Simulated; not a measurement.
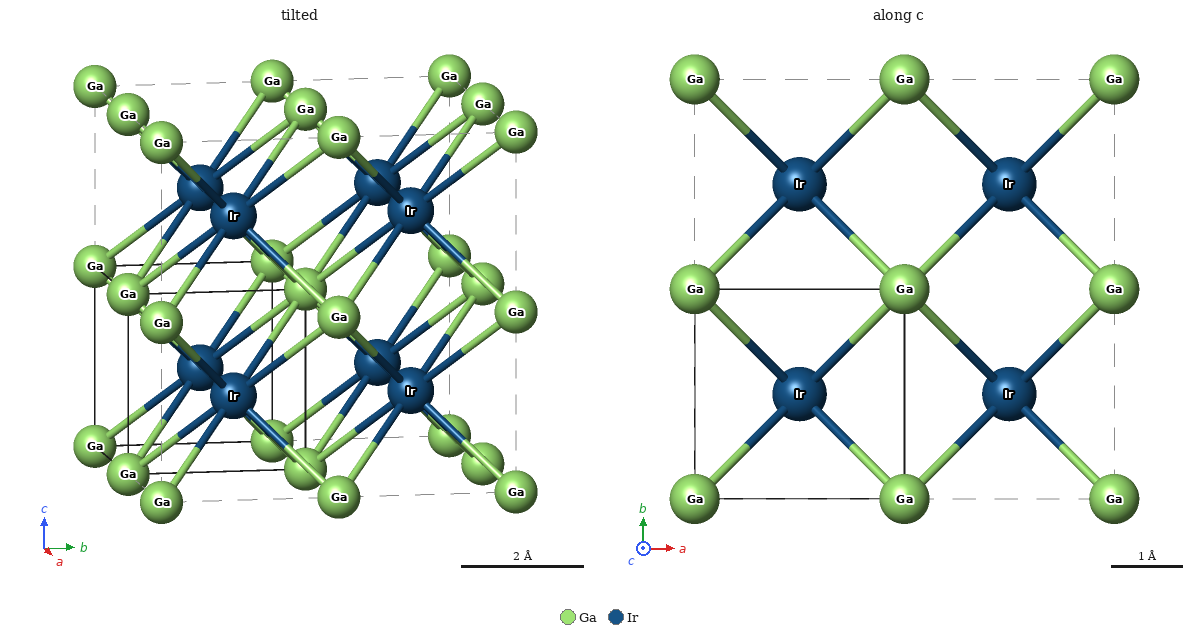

Shown here is a ball-and-stick view of the crystal, taken slightly off an axis and along the c axis. Shown are 2×2×2 repeats of the unit cell, one of them outlined in solid lines. Cell: a = 2.974 Å, b = 2.974 Å, c = 3.004 Å, α = 90.00°, β = 90.00°, γ = 90.00°.

Characterise what is shown.

Chemical formula GaIr. Strictly the space group is P4/mmm (No. 123, within 0.01 Å). It is a distorted form of a primitive cubic structure, space group Pm-3m (No. 221) within 0.25 Å: caesium chloride (CsCl, B2) type. Counting shared atoms by their share gives 1 Ga, 1 Ir, or 2 atoms. Around each Ga lie eight Ir in a cubic arrangement at about 2.6 Å. Around each Ir lie eight Ga in a cubic arrangement at about 2.6 Å. Some metal-metal contacts may not be counted. The bonds build a three-dimensional framework.

Starting structure: a structure as deposited in the Crystallography Open Database. The cell was then strained or its atoms displaced on purpose. The program was used for an electronic-structure calculation on it.

At this level of theory the cell isn't at rest (compressed, at 10 GPa), so its distances can differ from those at equilibrium, the more so the softer the solid.

Cost: the run behind this (2 atoms in its input) took 5.7 s of wall time on one thread of Arm Neoverse V2, with a peak memory of 0.43 GiB. The command was `dft run input.yaml --threads 1 --pin off --max-ram 3072MiB --backend cpu --events-out ev --progress --plain --runs-dir out`. The host was shared, so the time is rough. The program was a development build.
